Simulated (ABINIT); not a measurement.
Geometry relaxation of CsH (part 1 of 3)

- system: CsH (2 atoms in the cell)
- method: Kohn-Sham DFT of a periodic cell, LDA, PseudoDojo NC SR LDA v0.4.1 standard, no spin polarisation (ABINIT 10.8.3)

The structure derives from an entry of the Crystallography Open Database.

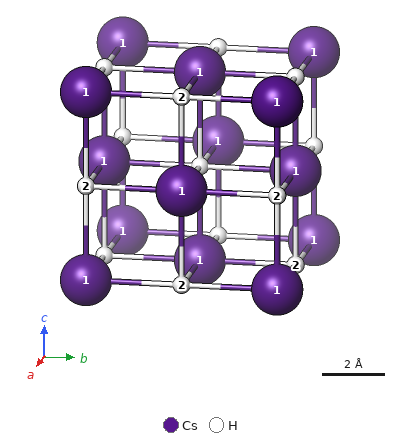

*The structure as given in the input (ball-and-stick view of the cell 4 times as large as that of the calculation, set on its symmetry axes, seen slightly off an axis; atoms are numbered from 1 in the order of the input). An atom can appear more than once, as a periodic image.*

Near neighbours in the periodic cell (some may lie outside the picture): Cs has 6 H at 3.19 Å; H has 6 Cs at 3.19 Å.

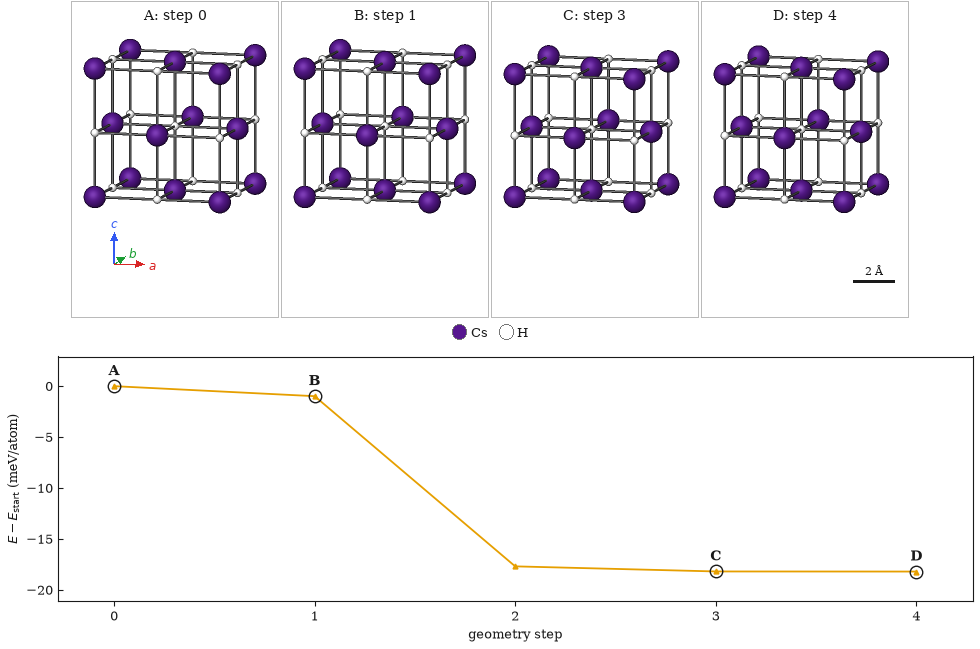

*Frames of the relaxation (ball-and-stick view of the cell 4 times as large as that of the calculation, set on its symmetry axes, seen slightly off an axis) above the curves, on which the letters mark them (steps are counted from 0).*

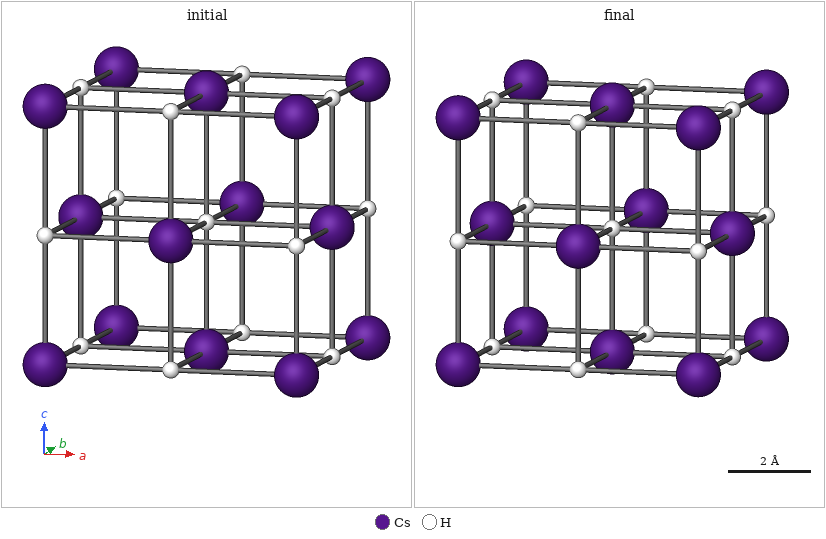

*Before (left) and after (right) the relaxation, at one scale (ball-and-stick view of the cell 4 times as large as that of the calculation, set on its symmetry axes, seen slightly off an axis).*

Over 4 geometry steps the energy falls by 18.2 meV per atom. All forces vanish by symmetry, so only the cell relaxes. The atoms keep their places relative to the cell (all moves are under 0.005 Å). Cell: a = b = c 6.376 → 6.093 Å (−4.4 %). Volume −12.8 %. Among the contacts that change: Cs1–H2 3.188 → 3.046 Å. The space group stays Fm-3m (No. 225). (Atoms are counted from 1 in the order of the input.)

The input that produced these results follows, with the program's output.

The input:
```
pp_dirpath "./"
pseudos "Cs.upf, H.upf"

acell 8.519854491 8.519854491 8.519854491
rprim
     0.0000000000     0.7071067812     0.7071067812
     0.7071067812     0.0000000000     0.7071067812
     0.7071067812     0.7071067812     0.0000000000
ntypat 2
znucl 55 1
natom 2
typat 1 2
chkprim 0
chksymtnons 0
tolsym 1.0e-6
xred
            0.0            0.0            0.0
            1/2            1/2            1/2

ecut 37.0
ecutsm 0.5

kptopt 1
ngkpt 5 5 5
nshiftk 1
shiftk 0.0 0.0 0.0

ixc 7

nband 9
occopt 3
tsmear 0.05 eV

nstep 80
tolvrs 1.0e-12

iomode 3
prteig 0
prtebands 0
prtwf 0
prtden 0

ionmov 2
optcell 2
ntime 50
tolmxf 2.0e-5
dilatmx 1.08
```

Launch command:
```bash
abinit run.abi > log 2>&1
```

Log:
```
.Version 10.8.3 of ABINIT
 Symmetries : space group Fm -3 m (#225); Bravais cF (face-center cubic)
================================================================================
 Values of the parameters that define the memory need of the present run
     intxc =       0    ionmov =       2      iscf =       7    lmnmax =       8
     lnmax =       8     mgfft =      54  mpssoang =       4    mqgrid =    3001
     natom =       2  nloc_mem =       1    nspden =       1   nspinor =       1
    nsppol =       1      nsym =      48    n1xccc =    2501    ntypat =       2
    occopt =       3   xclevel =       1
       mpw =        5946          nfft =      157464          nkpt =          10
================================================================================
================================================================================

--------------------------------------------------------------------------------
------------- Echo of variables that govern the present computation ------------
--------------------------------------------------------------------------------
 -outvars: echo values of preprocessed input variables --------
            acell      8.5198544910E+00  8.5198544910E+00  8.5198544910E+00 Bohr
              amu      1.32905430E+02  1.00794000E+00
          chkprim           0
      chksymtnons           0
          dilatmx      1.08000000E+00
             ecut      3.70000000E+01 Hartree
           ecutsm      5.00000000E-01 Hartree
           ionmov           2
              ixc           7
         kptrlatt        5    0    0      0    5    0      0    0    5
          kptrlen      4.25992725E+01
            natom           2
            nband           9
            ngfft          54      54      54
             nkpt          10
            nstep          80
             nsym          48
            ntime          50
           ntypat           2
           occopt           3
          optcell           2
           prtden           0
        prtebands           0
           prteig           0
            prtwf           0
            rprim      0.0000000000E+00  7.0710678120E-01  7.0710678120E-01
                       7.0710678120E-01  0.0000000000E+00  7.0710678120E-01
                       7.0710678120E-01  7.0710678120E-01  0.0000000000E+00
          spgroup         225
           tolmxf      2.00000000E-05
           tolsym      1.00000000E-06
           tolvrs      1.00000000E-12
           tsmear      1.83746611E-03 Hartree
            typat      1  2
           xangst      0.0000000000E+00  0.0000000000E+00  0.0000000000E+00
                       3.1879999979E+00  3.1879999979E+00  3.1879999979E+00
            xcart      0.0000000000E+00  0.0000000000E+00  0.0000000000E+00
                       6.0244468854E+00  6.0244468854E+00  6.0244468854E+00
             xred      0.0000000000E+00  0.0000000000E+00  0.0000000000E+00
                       5.0000000000E-01  5.0000000000E-01  5.0000000000E-01
            znucl       55.00000    1.00000

================================================================================

 chkinp: Checking input parameters for consistency.

================================================================================
== DATASET  1 ==================================================================

--- !DatasetInfo
iteration_state: {dtset: 1, }
dimensions: {natom: 2, nkpt: 10, mband: 9, nsppol: 1, nspinor: 1, nspden: 1, mpw: 5946, }
cutoff_energies: {ecut:  37.0, pawecutdg:  -1.0, }
electrons: {nelect:   1.00000000E+01, charge:   0.00000000E+00, occopt:   3.00000000E+00, tsmear:   1.83746611E-03, }
meta: {optdriver: 0, ionmov: 2, optcell: 2, iscf: 7, paral_kgb: 0, }
...

 Exchange-correlation functional for the present dataset will be:
  LDA: Perdew-Wang 92 LSD fit to Ceperley-Alder data - ixc=7
  J.P.Perdew and Y.Wang, PRB 45, 13244 (1992)

 Real(R)+Recip(G) space primitive vectors, cartesian coordinates (Bohr,Bohr^-1):
 R(1)=  0.0000000  6.0244469  6.0244469  G(1)= -0.0829952  0.0829952  0.0829952
 R(2)=  6.0244469  0.0000000  6.0244469  G(2)=  0.0829952 -0.0829952  0.0829952
 R(3)=  6.0244469  6.0244469  0.0000000  G(3)=  0.0829952  0.0829952 -0.0829952
 Unit cell volume ucvol=  4.3730207E+02 bohr^3
 Angles (23,13,12)=  6.00000000E+01  6.00000000E+01  6.00000000E+01 degrees

 getcut: wavevector=  0.0000  0.0000  0.0000  ngfft=  54  54  54
         ecut(hartree)=     43.157   => boxcut(ratio)=   2.14398

--- Pseudopotential description ------------------------------------------------
- pspini: atom type   1  psp file is ./Cs.upf
  55.00000   9.00000  201201                  znucl, zion, pspdat
12 -1012 3 -1 2328                            pspcod,pspxc,lmax,lloc,mmax
     nproj     2     2     2     2

- pspini: atom type   2  psp file is ./H.upf
   1.00000   1.00000  180309                  znucl, zion, pspdat
12 -1012 1 -1 1180                            pspcod,pspxc,lmax,lloc,mmax
     nproj     2     1     0     0

   2.20416525E+02                                ecore*ucvol(ha*bohr**3)
--------------------------------------------------------------------------------

================================================================================

=== [ionmov= 2] Broyden-Fletcher-Goldfarb-Shanno method (forces)
================================================================================

--- Iteration: ( 1/50) Internal Cycle: (1/1)
--------------------------------------------------------------------------------

---SELF-CONSISTENT-FIELD CONVERGENCE--------------------------------------------

--- !BeginCycle
iteration_state: {dtset: 1, itime: 1, icycle: 1, }
solver: {iscf: 7, nstep: 80, nline: 4, wfoptalg: 0, }
tolerances: {tolvrs: 1.00E-12, }
...

     iter   Etot(hartree)      deltaE(h)  residm     vres2
 ETOT  1  -23.999596540169    -2.400E+01 1.188E-02 3.617E+02
 ETOT  2  -24.026732108253    -2.714E-02 8.179E-03 1.775E+00
 ETOT  3  -24.026964354475    -2.322E-04 4.470E-04 8.064E-01
 ETOT  4  -24.027000551979    -3.620E-05 1.965E-04 1.367E-03
 ETOT  5  -24.027000976977    -4.250E-07 6.734E-05 3.751E-04
 ETOT  6  -24.027001019771    -4.279E-08 2.836E-05 1.855E-05
 ETOT  7  -24.027001021660    -1.889E-09 1.274E-05 4.293E-07
 ETOT  8  -24.027001021747    -8.684E-11 4.777E-06 6.860E-08
 ETOT  9  -24.027001021755    -7.937E-12 2.118E-06 5.368E-10
 ETOT 10  -24.027001021755     3.624E-13 7.963E-07 7.633E-11
 ETOT 11  -24.027001021756    -1.609E-12 3.544E-07 3.574E-12
 ETOT 12  -24.027001021755     1.471E-12 1.359E-07 1.927E-13

 At SCF step   12       vres2   =  1.93E-13 < tolvrs=  1.00E-12 =>converged.

 Cartesian components of stress tensor (hartree/bohr^3)
  sigma(1 1)=  4.30959580E-05  sigma(3 2)=  0.00000000E+00
  sigma(2 2)=  4.30959580E-05  sigma(3 1)=  0.00000000E+00
  sigma(3 3)=  4.30959580E-05  sigma(2 1)=  0.00000000E+00

--- !ResultsGS
iteration_state: {dtset: 1, itime: 1, icycle: 1, }
comment   : Summary of ground state results
lattice_vectors:
- [  0.0000000,   6.0244469,   6.0244469, ]
- [  6.0244469,   0.0000000,   6.0244469, ]
- [  6.0244469,   6.0244469,   0.0000000, ]
lattice_lengths: [   8.51985,    8.51985,    8.51985, ]
lattice_angles: [ 60.000,  60.000,  60.000, ] # degrees, (23, 13, 12)
lattice_volume:   4.3730207E+02
convergence: {deltae:  1.471E-12, res2:  1.927E-13, residm:  1.359E-07, diffor: null, }
etotal    :  -2.40270010E+01
entropy   :   0.00000000E+00
fermie    :   1.01529534E-01
cartesian_stress_tensor: # hartree/bohr^3
- [  4.30959580E-05,   0.00000000E+00,   0.00000000E+00, ]
- [  0.00000000E+00,   4.30959580E-05,   0.00000000E+00, ]
- [  0.00000000E+00,   0.00000000E+00,   4.30959580E-05, ]
pressure_GPa:  -1.2679E+00
xred      :
- [  0.0000E+00,   0.0000E+00,   0.0000E+00, Cs]
- [  5.0000E-01,   5.0000E-01,   5.0000E-01,  H]
cartesian_forces: # hartree/bohr
- [ -0.00000000E+00,  -0.00000000E+00,  -0.00000000E+00, ]
- [ -0.00000000E+00,  -0.00000000E+00,  -0.00000000E+00, ]
force_length_stats: {min:   0.00000000E+00, max:   0.00000000E+00, mean:   0.00000000E+00, }
...

 Integrated electronic density in atomic spheres:
 ------------------------------------------------
 Atom  Sphere_radius  Integrated_density
    1        2.00000          4.46846367
    2        2.00000          1.08473093

---OUTPUT-----------------------------------------------------------------------

 Cartesian coordinates (xcart) [bohr]
  0.00000000000000E+00  0.00000000000000E+00  0.00000000000000E+00
  6.02444688542338E+00  6.02444688542337E+00  6.02444688542338E+00
 Reduced coordinates (xred)
  0.00000000000000E+00  0.00000000000000E+00  0.00000000000000E+00
  5.00000000000000E-01  5.00000000000000E-01  5.00000000000000E-01
 Cartesian forces (fcart) [Ha/bohr]; max,rms= 0.00000E+00 0.00000E+00 (free atoms)
 -0.00000000000000E+00 -0.00000000000000E+00 -0.00000000000000E+00
 -0.00000000000000E+00 -0.00000000000000E+00 -0.00000000000000E+00
 Gradient of E wrt nuclear positions in reduced coordinates (gred)
  0.00000000000000E+00  0.00000000000000E+00  0.00000000000000E+00
  0.00000000000000E+00  0.00000000000000E+00  0.00000000000000E+00
 Scale of Primitive Cell (acell) [bohr]
  8.51985449100000E+00  8.51985449100000E+00  8.51985449100000E+00
 Real space primitive translations (rprimd) [bohr]
  0.00000000000000E+00  6.02444688542337E+00  6.02444688542337E+00
  6.02444688542337E+00  0.00000000000000E+00  6.02444688542337E+00
  6.02444688542337E+00  6.02444688542337E+00  0.00000000000000E+00
 Unitary Cell Volume (ucvol) [Bohr^3]=  4.37302071880270E+02
 Angles (23,13,12)= [degrees]
  6.00000000000000E+01  6.00000000000000E+01  6.00000000000000E+01
 Lengths [Bohr]
  8.51985449116209E+00  8.51985449116209E+00  8.51985449116209E+00
 Stress tensor in cartesian coordinates (strten) [Ha/bohr^3]
  4.30959580446006E-05  0.00000000000000E+00  0.00000000000000E+00
  0.00000000000000E+00  4.30959580446006E-05  0.00000000000000E+00
  0.00000000000000E+00  0.00000000000000E+00  4.30959580445998E-05
 Total energy (etotal) [Ha]= -2.40270010217547E+01

--- Iteration: ( 2/50) Internal Cycle: (1/1)
--------------------------------------------------------------------------------

---SELF-CONSISTENT-FIELD CONVERGENCE--------------------------------------------

--- !BeginCycle
iteration_state: {dtset: 1, itime: 2, icycle: 1, }
solver: {iscf: 7, nstep: 80, nline: 4, wfoptalg: 0, }
tolerances: {tolvrs: 1.00E-12, }
...

     iter   Etot(hartree)      deltaE(h)  residm     vres2
 ETOT  1  -24.027066087303    -2.403E+01 3.104E-06 1.824E-01
 ETOT  2  -24.027072991403    -6.904E-06 2.790E-08 1.084E-02
 ETOT  3  -24.027073240485    -2.491E-07 1.585E-08 3.422E-04
 ETOT  4  -24.027073247572    -7.087E-09 2.190E-09 6.359E-06
 ETOT  5  -24.027073247653    -8.080E-11 2.022E-09 2.716E-07
 ETOT  6  -24.027073247661    -8.392E-12 1.688E-10 2.847E-09
 ETOT  7  -24.027073247661    -3.197E-14 2.217E-10 2.141E-10
 ETOT  8  -24.027073247662    -6.750E-13 2.560E-11 1.093E-12
 ETOT  9  -24.027073247661     5.080E-13 2.913E-11 1.143E-13

 At SCF step    9       vres2   =  1.14E-13 < tolvrs=  1.00E-12 =>converged.

 Cartesian components of stress tensor (hartree/bohr^3)
  sigma(1 1)=  4.21759187E-05  sigma(3 2)=  0.00000000E+00
  sigma(2 2)=  4.21759187E-05  sigma(3 1)=  0.00000000E+00
  sigma(3 3)=  4.21759187E-05  sigma(2 1)=  0.00000000E+00

--- !ResultsGS
iteration_state: {dtset: 1, itime: 2, icycle: 1, }
comment   : Summary of ground state results
lattice_vectors:
- [  0.0000000,   6.0166580,   6.0166580, ]
- [  6.0166580,   0.0000000,   6.0166580, ]
- [  6.0166580,   6.0166580,   0.0000000, ]
lattice_lengths: [   8.50884,    8.50884,    8.50884, ]
lattice_angles: [ 60.000,  60.000,  60.000, ] # degrees, (23, 13, 12)
lattice_volume:   4.3560813E+02
convergence: {deltae:  5.080E-13, res2:  1.143E-13, residm:  2.913E-11, diffor: null, }
etotal    :  -2.40270732E+01
entropy   :   0.00000000E+00
fermie    :   1.02360285E-01
cartesian_stress_tensor: # hartree/bohr^3
- [  4.21759187E-05,   0.00000000E+00,   0.00000000E+00, ]
- [  0.00000000E+00,   4.21759187E-05,   0.00000000E+00, ]
- [  0.00000000E+00,   0.00000000E+00,   4.21759187E-05, ]
pressure_GPa:  -1.2409E+00
xred      :
- [  0.0000E+00,   0.0000E+00,   0.0000E+00, Cs]
- [  5.0000E-01,   5.0000E-01,   5.0000E-01,  H]
cartesian_forces: # hartree/bohr
- [ -0.00000000E+00,  -0.00000000E+00,  -0.00000000E+00, ]
- [ -0.00000000E+00,  -0.00000000E+00,  -0.00000000E+00, ]
force_length_stats: {min:   0.00000000E+00, max:   0.00000000E+00, mean:   0.00000000E+00, }
...

 Integrated electronic density in atomic spheres:
 ------------------------------------------------
 Atom  Sphere_radius  Integrated_density
    1        2.00000          4.48104282
    2        2.00000          1.08753857

---OUTPUT-----------------------------------------------------------------------
```

Time and hardware: a run of the LDA cell relaxation behind this (2 atoms in its input) took 21 s (wall time) on 4 MPI ranks of Intel Xeon 6975P-C (Granite Rapids). Command: `mpirun --bind-to none -np 4 abinit run.abi > log 2>&1`. The host was shared, so the time is rough.
